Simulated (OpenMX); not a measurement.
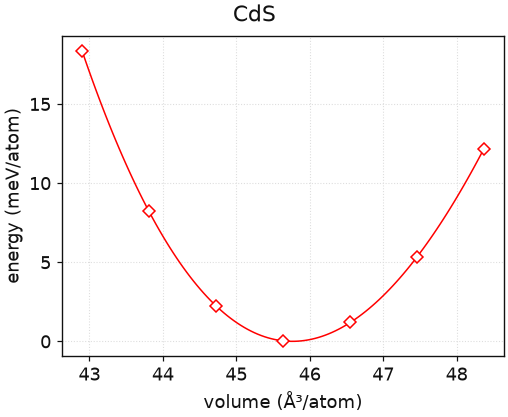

Plotted: energy against volume for CdS, space group P3m1 (No. 156).

Cell as given: a = 4.261 Å, b = 4.261 Å, c = 5.804 Å, α = 90.00°, β = 90.00°, γ = 120.00°; 2 atoms.

Method: DFT in numerical atomic orbitals with pseudopotentials, no spin polarisation; energies at scaled volumes of the given cell, shape and fractions fixed, counted from the fit's minimum, third-order Birch-Murnaghan fit (OpenMX 3.8.5). Level: PBE.

- k mesh: 7×7×5
- occupations: Fermi–Dirac
- smearing width: 0.05 eV
- potentials: OpenMX 2013 PBE set
- program settings: basis standard, basis files Cd Cd7.0-s3p2d2, basis files S S7.0-s2p2d1f1, grid cutoff 6802.85 eV, grid points 50-50-80

Give the values behind the plot as a table.

| volume (Å³/atom) | energy (meV/atom) |
| --- | --- |
| 42.90 | 18.36 |
| 43.81 | 8.23 |
| 44.72 | 2.23 |
| 45.64 | 0.02 |
| 46.55 | 1.20 |
| 47.46 | 5.34 |
| 48.37 | 12.18 |

Limits of the calculation: the atomic fractions, and in a volume scan the shape, are frozen while scaling, which makes layered, chain and framework solids too stiff.

Timing: 7 of the runs behind this (PBE single point; inputs of 2 atoms) needed 41 to 50 s of wall time each (median 47 s), on one thread of Arm Neoverse V1. Launch command: `openmx CdS.dat -nt 1 > CdS.std`. The hosts were shared with other jobs, which can slow a run.
